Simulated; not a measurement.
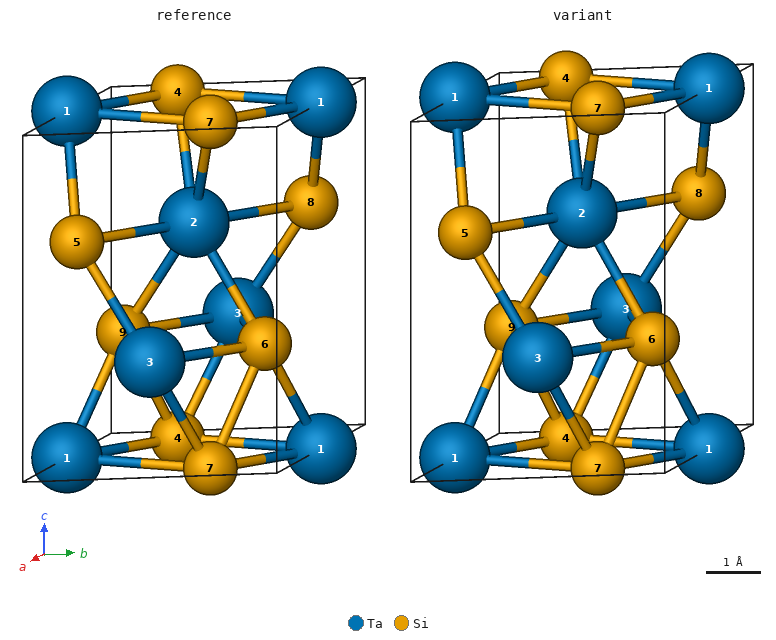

Left: a crystal of TaSi₂ (set up in P6_422). Right: the same structure after one change, at the same scale. The picture is a ball-and-stick view of the cell of the calculation, seen slightly off an axis.

Level of theory: DFT r2SCAN, scalar-relativistic, plane waves, PAW. Set-up: plane-wave cutoff 500 eV; k-point mesh 12 × 12 × 6; occupations gaussian; smearing width 0.1 eV; no spin polarisation.

**What was changed?**

Strain along c alone, +4.0 %, is applied. The other axes are held and the atoms relaxed.

**How do the computed properties respond?**

Energy change: +31.0 meV per atom. Pressure: 0.0 GPa before, −7.8 GPa after. The principal stresses (compression positive) are −15.9 GPa along c and −3.7 GPa across it. Cell: a = b unchanged at 4.780 Å, c 6.555 → 6.817 Å (+4.0 %). Volume +4.0 %. The largest moves relative to the cell, 0.010 Å, are those of Si4, Si5, Si6, Si7, Si8 and Si9. Si7 goes along [−1 −2 0]. Ta stays in place. Near-neighbour distances before and after: Si–Si 2.548 → 2.628 Å, Si–Ta 2.604 → 2.674 Å, Si–Si 2.621 → 2.641 Å, Si–Ta 2.829 → 2.819 Å. The space group stays P6_422 (No. 181).

Wall time of the runs with 9 atoms in the input, where recorded: r2SCAN single point, 23 s; r2SCAN relaxation, 77 s. They ran on 2 threads of Intel Xeon Platinum 8375C (Ice Lake). Each time covers all that its run computed. The hosts were shared, so the times are rough. The program was a development build.
